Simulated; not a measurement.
Read the following structure.

```xyz
8
Lattice="3.2695 0.0000 0.0000 0.0000 3.2695 0.0000 0.0000 0.0000 3.2695" Properties=species:S:1:pos:R:3 pbc="T T T"
C     1.6348    0.0000    1.6348
C     0.8174    0.8174    0.8174
C     1.6348    1.6348    0.0000
C     0.8174    2.4521    2.4521
C     0.0000    0.0000    0.0000
C     2.4521    0.8174    2.4521
C     0.0000    1.6348    1.6348
C     2.4521    2.4521    0.8174
```

Q: Describe what this structure looks like.

A: The element is carbon. The structure has Fd-3m (No. 227) symmetry and a face-centred cubic lattice. It belongs to the family called diamond. The cell holds eight atoms. Around each C lie four C in a tetrahedral arrangement at 1.42 Å. The bonds build a three-dimensional framework.

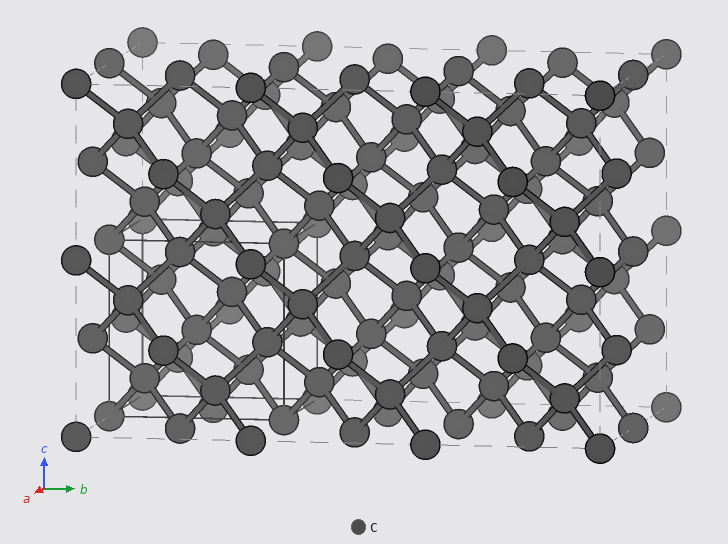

A ball-and-stick picture of a crystal structure, seen slightly off an axis. One conventional unit cell is drawn solid; the view covers 2×3×2 cells.

Its origin is a structure as deposited in the Crystallography Open Database. The cell was then strained or its atoms displaced on purpose. It was the input of a calculation with the program.

At this level of theory the cell isn't at rest (compressed, at 176 GPa), so its distances can differ from those at equilibrium, the more so the softer the solid.

The PBEsol single point behind this (2 atoms in its input) needed 0.77 s on one thread (processor not recorded). The program was a development build.
